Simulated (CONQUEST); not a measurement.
**YSe: 7 runs along one coordinate**

System: YSe (Fm-3m, 4 atoms in the cell).
Method: Kohn-Sham DFT of a periodic cell, PBE, PseudoDojo NC PBE, no spin polarisation (CONQUEST 1.3).

The 7 runs differ only in the geometry, by an even scaling of the cell at fixed fractional positions. The structure derives from an entry of the Crystallography Open Database.

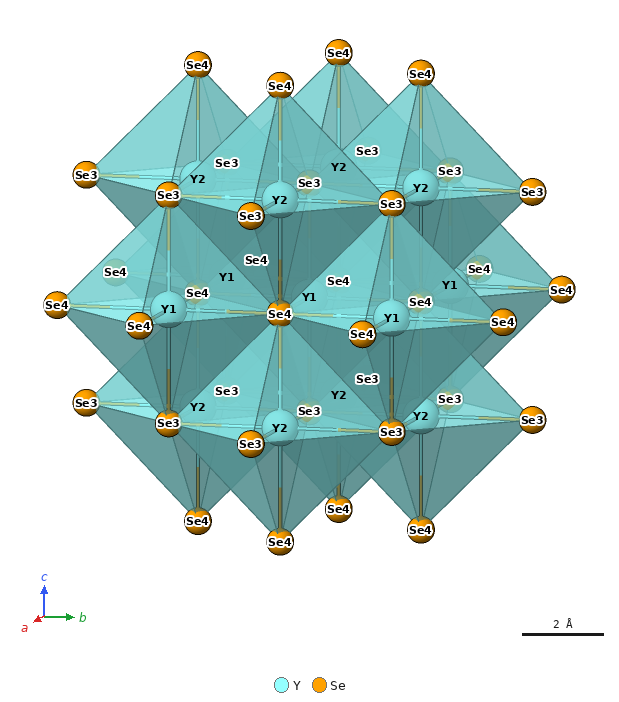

Figure 1. The structure of run 4 (polyhedral view of the cell 2 times as large as that of the calculation, set on its symmetry axes, seen slightly off an axis; polyhedra are completed across the faces of the cell; atoms are numbered from 1 in the order of the input).

## Input of run 4
```
IO.Title YSe
IO.Coordinates coords.dat
IO.FractionalAtomicCoords T
IO.Iprint 2
IO.Iprint_init 1
General.NumberOfSpecies 2
General.PseudopotentialType hamann
AtomMove.TypeOfRun static
AtomMove.FullStress T
Grid.PointsAlongX 40
Grid.PointsAlongY 40
Grid.PointsAlongZ 60
DM.SolutionMethod diagon
Diag.MPMesh T
Diag.GammaCentred T
Diag.MPMeshX 7
Diag.MPMeshY 7
Diag.MPMeshZ 5
Diag.kT 0.00183747
minE.SCTolerance 1e-6
SC.MaxIters 100
IO.AtomChargeOutput T
%block ChemicalSpeciesLabel
1 88.910 Y
2 78.960 Se
%endblock
```

Command:
```bash
Conquest
```

Lattice vectors (Å) and fractional positions of run 4:
```
   4.032630    0.000000    0.000000
   0.000000    4.032630    0.000000
   0.000000    0.000000    5.703000
Y   0.000000  0.000000  0.500000
Y   0.500000  0.500000  0.000000
Se  0.000000  0.000000  0.000000
Se  0.500000  0.500000  0.500000
```

Run 5 has the same physical settings and fractional positions; its lattice vectors (Å) are:
```
   4.059337    0.000000    0.000000
   0.000000    4.059337    0.000000
   0.000000    0.000000    5.740769
```

## Results, with one run withheld

| run | volume per atom (Å³) | free energy per atom, from the lowest run given (meV) | pressure (GPa) |
| --- | --- | --- | --- |
| 1 | 21.795 | 72.43 | 10.22 |
| 2 | 22.258 | 45.39 | 8.30 |
| 3 | 22.722 | 25.20 | 5.70 |
| 4 | 23.186 | 11.83 | 3.70 |
| 5 | 23.649 | ? | ? |
| 6 | 24.113 | 0.00 | 0.52 |
| 7 | 24.577 | 0.88 | −1.07 |

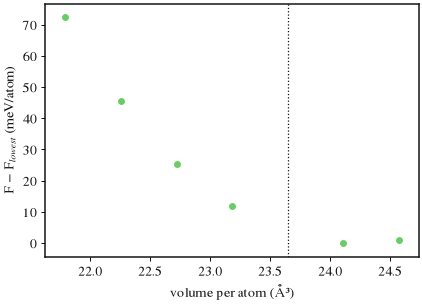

Figure 2. Free energy per atom of the runs given; the dotted line marks run 5.

Estimate the energy of run 5 from the others.

A cubic polynomial in V^(−2/3) (the Birch–Murnaghan form), fitted to the 6 runs given, misses them by at most 0.16 meV per atom. With x = V^(−2/3) − 0.12338 Å⁻², it reads F = 14.433 + 7348.9 x + 9.6075e+05 x² + 8.0027e+06 x³ (meV per atom). At run 5 it gives 3.49 meV per atom, and the run itself gives 3.71. The slope of the fit gives a pressure −dF/dV of 1.97 GPa there, and the run prints 2.14 GPa. The two needn't agree exactly: the fit is approximate, and the printed stress carries an error of its own. The fit has its minimum at 24.252 Å³ per atom, where V d²F/dV² gives 72.3 GPa: the bulk modulus at this level, since symmetry fixes the shape and the positions.

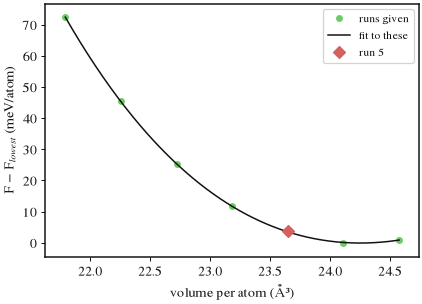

Figure 3. The fit and the withheld run.

## Some lines of the output (run 5)
```
[...]
          DFT Total Energy                 :      -324.279414646132864 Ha
          Free Energy (E-TS)               :      -324.286460732251328 Ha
          DFT Total Energy                 :      -324.285322363113664 Ha
          Free Energy (E-TS)               :      -324.286124971024435 Ha
          DFT Total Energy                 :      -324.285577636803964 Ha
          Free Energy (E-TS)               :      -324.286107055403022 Ha
          DFT Total Energy                 :      -324.285607826609862 Ha
          Free Energy (E-TS)               :      -324.286106808840657 Ha
          DFT Total Energy                 :      -324.285609113560326 Ha
          Free Energy (E-TS)               :      -324.286106816934534 Ha
          DFT Total Energy                 :      -324.285609098536838 Ha
      | Free Energy as E-TS      =      -324.286106816934534 Ha
      |* DFT total energy        =      -324.285609098536838 Ha
    force: Average pressure:      2.13820082 GPa
```

Notes: With a small basis of atomic orbitals these values can differ much from converged plane-wave results.

Time and hardware: 7 timed runs behind this (PBE equation of state) took 73 to 79 s of wall time each (median 75 s), on one thread of Intel Xeon Platinum 8488C (Sapphire Rapids). The hosts were shared with other jobs.
